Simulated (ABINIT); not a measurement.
# ZrPbO3 (P1) in ABINIT: single point with PBEsol

Aim: the single point of ZrPbO3 with PBEsol.

Program: ABINIT 10.8.3 (patched build). These are calculated values, not measurements. Logs are shortened: lines on timing, memory, paths and dates and some standing lists are left out, and cuts for length are marked. The log counts tension as positive stress, the text compression.

## Step 1: The cell of the first run

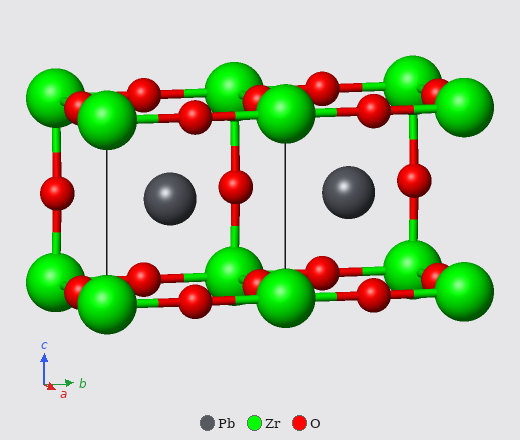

The structure, seen slightly off an axis (lead dark grey, zirconium green, oxygen red).

The cell is a database's computed one.

## Step 2: Single point, PBEsol (atoms moved at random, drawn with an rms of 0.05 Å)

Contents of run.abi:

```
pp_dirpath "./"
pseudos "Pb.upf, Zr.upf, O.upf"

acell 3*1.0
rprim
     7.9537306469     0.0000000000     0.0000000000
     0.0000000000     7.9537306469     0.0000000000
     0.0000000000     0.0000000000     7.9537306469
ntypat 3
znucl 82 40 8
natom 5
typat 1 2 3 3 3
xred
     0.4993850000     0.5004190000     0.5008420000
    -0.0035340000     0.0046210000     0.0046540000
    -0.0080400000     0.4988020000     0.0024560000
     0.0108310000     0.0091920000     0.4891450000
     0.5001100000     0.0032170000     0.0090990000
chkprim 0
chksymtnons 0
tolsym 1.0e-6

ecut 1142.878222 eV

kptopt 1
ngkpt 6 6 6
nshiftk 1
shiftk 0.0 0.0 0.0

ixc -116133

nband 27
occopt 3
tsmear 0.00183747

nstep 100
tolvrs 1.0e-10

iomode 3
prtwf 0
prtden 0
prteig 0
prtebands 0
enunit 2
```

Potentials or basis: PseudoDojo NC SR PBEsol v0.4.1 standard.

Command:

```
abinit run.abi > log 2>&1
```

run.abo:

```text
.Version 10.8.3 of ABINIT
 Symmetries : space group P1 (#  1); Bravais aP (primitive triclinic)
================================================================================
 Values of the parameters that define the memory need of the present run
     intxc =       0    ionmov =       0      iscf =       7    lmnmax =       6
     lnmax =       6     mgfft =      48  mpssoang =       3    mqgrid =    3001
     natom =       5  nloc_mem =       1    nspden =       1   nspinor =       1
    nsppol =       1      nsym =       1    n1xccc =    2501    ntypat =       3
    occopt =       3   xclevel =       2
       mpw =        6565          nfft =      110592          nkpt =         112
================================================================================
================================================================================

--------------------------------------------------------------------------------
------------- Echo of variables that govern the present computation ------------
--------------------------------------------------------------------------------
 -outvars: echo values of preprocessed input variables --------
            acell      1.0000000000E+00  1.0000000000E+00  1.0000000000E+00 Bohr
              amu      2.07200000E+02  9.12240000E+01  1.59994000E+01
          chkprim           0
      chksymtnons           0
             ecut      4.20000000E+01 Hartree
           enunit           2
                       outvar_i_n : Printing only first  50 k-points.
              ixc     -116133
                       outvar_i_n : Printing only first  50 k-points.
         kptrlatt        6    0    0      0    6    0      0    0    6
          kptrlen      4.77223839E+01
            natom           5
            nband          27
            ngfft          48      48      48
             nkpt         112
            nstep         100
             nsym           1
           ntypat           3
                       prtocc : prtvol=0, do not print more k-points.
           occopt           3
           prtden           0
        prtebands           0
           prteig           0
            prtwf           0
            rprim      7.9537306469E+00  0.0000000000E+00  0.0000000000E+00
                       0.0000000000E+00  7.9537306469E+00  0.0000000000E+00
                       0.0000000000E+00  0.0000000000E+00  7.9537306469E+00
          spgroup           1
           tolsym      1.00000000E-06
           tolvrs      1.00000000E-10
           tsmear      1.83747000E-03 Hartree
            typat      1  2  3  3  3
                       outvars : Printing only first  50 k-points.
           xangst      2.1018780048E+00  2.1062300415E+00  2.1080104202E+00
                      -1.4874369212E-02  1.9449479380E-02  1.9588374169E-02
                      -3.3839821297E-02  2.0994241968E+00  1.0337139441E-02
                       4.5586953292E-02  3.8688512110E-02  2.0587785309E+00
                       2.1049294812E+00  1.3540137452E-02  3.8297081341E-02
            xcart      3.9719737791E+00  3.9801979366E+00  3.9835623647E+00
                      -2.8108484106E-02  3.6754189319E-02  3.7016662431E-02
                      -6.3947994401E-02  3.9673367541E+00  1.9534362469E-02
                       8.6146856637E-02  7.3110692106E-02  3.8905275773E+00
                       3.9777402338E+00  2.5587151491E-02  7.2370995156E-02
             xred      4.9938500000E-01  5.0041900000E-01  5.0084200000E-01
                      -3.5340000000E-03  4.6210000000E-03  4.6540000000E-03
                      -8.0400000000E-03  4.9880200000E-01  2.4560000000E-03
                       1.0831000000E-02  9.1920000000E-03  4.8914500000E-01
                       5.0011000000E-01  3.2170000000E-03  9.0990000000E-03
            znucl       82.00000   40.00000    8.00000

================================================================================

 chkinp: Checking input parameters for consistency.

================================================================================
== DATASET  1 ==================================================================

--- !DatasetInfo
iteration_state: {dtset: 1, }
dimensions: {natom: 5, nkpt: 112, mband: 27, nsppol: 1, nspinor: 1, nspden: 1, mpw: 6565, }
cutoff_energies: {ecut:  42.0, pawecutdg:  -1.0, }
electrons: {nelect:   4.40000000E+01, charge:   0.00000000E+00, occopt:   3.00000000E+00, tsmear:   1.83747000E-03, }
meta: {optdriver: 0, ionmov: 0, optcell: 0, iscf: 7, paral_kgb: 0, }
...

 Real(R)+Recip(G) space primitive vectors, cartesian coordinates (Bohr,Bohr^-1):
 R(1)=  7.9537306  0.0000000  0.0000000  G(1)=  0.1257272  0.0000000  0.0000000
 R(2)=  0.0000000  7.9537306  0.0000000  G(2)=  0.0000000  0.1257272  0.0000000
 R(3)=  0.0000000  0.0000000  7.9537306  G(3)=  0.0000000  0.0000000  0.1257272
 Unit cell volume ucvol=  5.0316757E+02 bohr^3
[... 90 lines left out ...]
    1        2.00000         10.00089265
    2        2.00000          8.28437830
    3        2.00000          6.15283112
    4        2.00000          6.16629159
    5        2.00000          6.15517631
================================================================================

 ----iterations are completed or convergence reached----

 Mean square residual over all n,k,spin=   12.841E-07; max=  35.506E-05
 reduced coordinates (array xred) for    5 atoms
       0.499385000000      0.500419000000      0.500842000000
      -0.003534000000      0.004621000000      0.004654000000
      -0.008040000000      0.498802000000      0.002456000000
       0.010831000000      0.009192000000      0.489145000000
       0.500110000000      0.003217000000      0.009099000000
 rms dE/dt=  3.9413E-02; max dE/dt=  5.3223E-02; dE/dt below (all hartree)
    1       0.008553655936      0.009977642165      0.013128637762
    2      -0.015014752607      0.023143580056      0.053222640111
    3      -0.003582525872     -0.049271989067      0.026990660282
    4       0.004084687794      0.009252100682     -0.122964748622
    5       0.005857743620      0.007012216379      0.029781282045

 cartesian coordinates (angstrom) at end:
    1      2.10187800477919     2.10623004149824     2.10801042015603
    2     -0.01487436921191     0.01944947937981     0.01958837416871
    3     -0.03383982129704     2.09942419684185     0.01033713944099
    4      0.04558695329208     0.03868851210976     2.05877853088843
    5      2.10492948120212     0.01354013745182     0.03829708134102

 cartesian forces (hartree/bohr) at end:
    1     -0.00107797140014    -0.00125160538673    -0.00164664156075
    2      0.00188521777356    -0.00290692142332    -0.00668754678232
    3      0.00044787632419     0.00619768273512    -0.00338947434399
    4     -0.00051610070827    -0.00116038511348     0.01546399399196
    5     -0.00073902198934    -0.00087877081159    -0.00374033130489
 frms,max,avg= 4.9552956E-03 1.5463994E-02   2.544E-06 -2.855E-06 -3.985E-06 h/b

 cartesian forces (eV/Angstrom) at end:
    1     -0.05543151811325    -0.06436013669391    -0.08467371350387
    2      0.09694179562556    -0.14947990967954    -0.34388748212497
    3      0.02303072657932     0.31869766001844    -0.17429377854406
    4     -0.02653896546343    -0.05966940164434     0.79519054304740
    5     -0.03800203862821    -0.04518821200065    -0.19233556887450
 frms,max,avg= 2.5481155E-01 7.9519054E-01   1.308E-04 -1.468E-04 -2.049E-04 e/A
 length scales=  1.000000000000  1.000000000000  1.000000000000 bohr
              =  0.529177210544  0.529177210544  0.529177210544 angstroms
 Fermi (or HOMO) energy (hartree) =   0.21572   Average Vxc (hartree)=  -0.41394
 Eigenvalues (hartree) for nkpt= 112  k points:
 kpt#   1, nband= 27, wtk=  0.00463, kpt=  0.0000  0.0000  0.0000 (reduced coord)
  -1.55429   -0.75306   -0.75234   -0.75224   -0.43381   -0.42104   -0.42092   -0.40421
  -0.40419   -0.40415   -0.39657   -0.39653   -0.05953    0.08259    0.08283    0.08313
   0.13814    0.13842    0.13906    0.15561    0.15668    0.15720    0.30476    0.30549
   0.30629    0.39746    0.39815
      occupation numbers for kpt#   1
   2.00000    2.00000    2.00000    2.00000    2.00000    2.00000    2.00000    2.00000
   2.00000    2.00000    2.00000    2.00000    2.00000    2.00000    2.00000    2.00000
   2.00000    2.00000    2.00000    2.00000    2.00000    2.00000    0.00000    0.00000
   0.00000    0.00000    0.00000
 prteigrs : prtvol=0 or 1, do not print more k-points.

 Fermi (or HOMO) energy (eV) =   5.87001   Average Vxc (eV)= -11.26381
 Eigenvalues (   eV  ) for nkpt= 112  k points:
 kpt#   1, nband= 27, wtk=  0.00463, kpt=  0.0000  0.0000  0.0000 (reduced coord)
 -42.29442  -20.49180  -20.47214  -20.46938  -11.80451  -11.45698  -11.45390  -10.99918
 -10.99848  -10.99758  -10.79110  -10.79007   -1.61982    2.24737    2.25383    2.26216
   3.75894    3.76654    3.78401    4.23427    4.26339    4.27753    8.29296    8.31288
   8.33445   10.81534   10.83424
 prteigrs : prtvol=0 or 1, do not print more k-points.

--- !EnergyTerms
iteration_state     : {dtset: 1, }
comment             : Components of total free energy in Hartree
kinetic             :  8.17032100994017E+01
hartree             :  3.09523180094183E+01
xc                  : -4.20919680115142E+01
Ewald energy        : -1.25758688383047E+02
psp_core            :  7.16196506736904E+00
local_psp           : -1.05722464854212E+02
non_local_psp       : -1.67710879920615E+01
internal            : -1.70526716064646E+02
'-kT*entropy'       : -1.51975470505143E-12
total_energy        : -1.70526716064648E+02
total_energy_eV     : -4.64026833609386E+03
band_energy         : -1.23705320141378E+01
...

 Cartesian components of stress tensor (hartree/bohr^3)
  sigma(1 1)=  2.47544882E-04  sigma(3 2)=  1.37034510E-06
  sigma(2 2)=  2.48929146E-04  sigma(3 1)=  2.72636120E-07
  sigma(3 3)=  2.36252442E-04  sigma(2 1)=  6.74378581E-07

-Cartesian components of stress tensor (GPa)         [Pressure= -7.1859E+00 GPa]
- sigma(1 1)=  7.28302186E+00  sigma(3 2)=  4.03169449E-02
- sigma(2 2)=  7.32374831E+00  sigma(3 1)=  8.02123158E-03
- sigma(3 3)=  6.95078682E+00  sigma(2 1)=  1.98409029E-02

== END DATASET(S) ==============================================================
================================================================================

 -outvars: echo values of variables after computation  --------
            acell      1.0000000000E+00  1.0000000000E+00  1.0000000000E+00 Bohr
           etotal     -1.7052671606E+02
            fcart     -1.0779714001E-03 -1.2516053867E-03 -1.6466415608E-03
                       1.8852177736E-03 -2.9069214233E-03 -6.6875467823E-03
                       4.4787632419E-04  6.1976827351E-03 -3.3894743440E-03
                      -5.1610070827E-04 -1.1603851135E-03  1.5463993992E-02
                      -7.3902198934E-04 -8.7877081159E-04 -3.7403313049E-03
            rprim      7.9537306469E+00  0.0000000000E+00  0.0000000000E+00
                       0.0000000000E+00  7.9537306469E+00  0.0000000000E+00
                       0.0000000000E+00  0.0000000000E+00  7.9537306469E+00
           strten      2.4754488160E-04  2.4892914554E-04  2.3625244203E-04
                       1.3703451035E-06  2.7263612007E-07  6.7437858134E-07
           xangst      2.1018780048E+00  2.1062300415E+00  2.1080104202E+00
                      -1.4874369212E-02  1.9449479380E-02  1.9588374169E-02
                      -3.3839821297E-02  2.0994241968E+00  1.0337139441E-02
                       4.5586953292E-02  3.8688512110E-02  2.0587785309E+00
                       2.1049294812E+00  1.3540137452E-02  3.8297081341E-02
             xred      4.9938500000E-01  5.0041900000E-01  5.0084200000E-01
                      -3.5340000000E-03  4.6210000000E-03  4.6540000000E-03
                      -8.0400000000E-03  4.9880200000E-01  2.4560000000E-03
                       1.0831000000E-02  9.1920000000E-03  4.8914500000E-01
                       5.0011000000E-01  3.2170000000E-03  9.0990000000E-03
 Calculation completed.
```

It took 14 min on 1 thread of Arm Neoverse V2, shared host; peak memory 0.38 GiB.

What came out:

| Item | Value |
| --- | --- |
| Free energy | -4640.2683 eV |
| Pressure | -7.2 GPa |
| Largest force | 0.798 eV/Å |
| Band gap on the k mesh | 2.20 eV, indirect (least direct gap 2.34 eV) |
| Valence electrons inside the program's atomic spheres | Pb 10.00; Zr 8.28; O 6.15, 6.17, 6.16 |

Forces on the atoms (eV/Å):
```
Pb  -0.055 -0.064 -0.085
Zr   0.097 -0.149 -0.344
O    0.023  0.319 -0.174
O   -0.027 -0.060  0.795
O   -0.038 -0.045 -0.192
```

Caveat: spin-orbit coupling is left out, which as a rule narrows the gap of such compounds by several tenths of an eV.
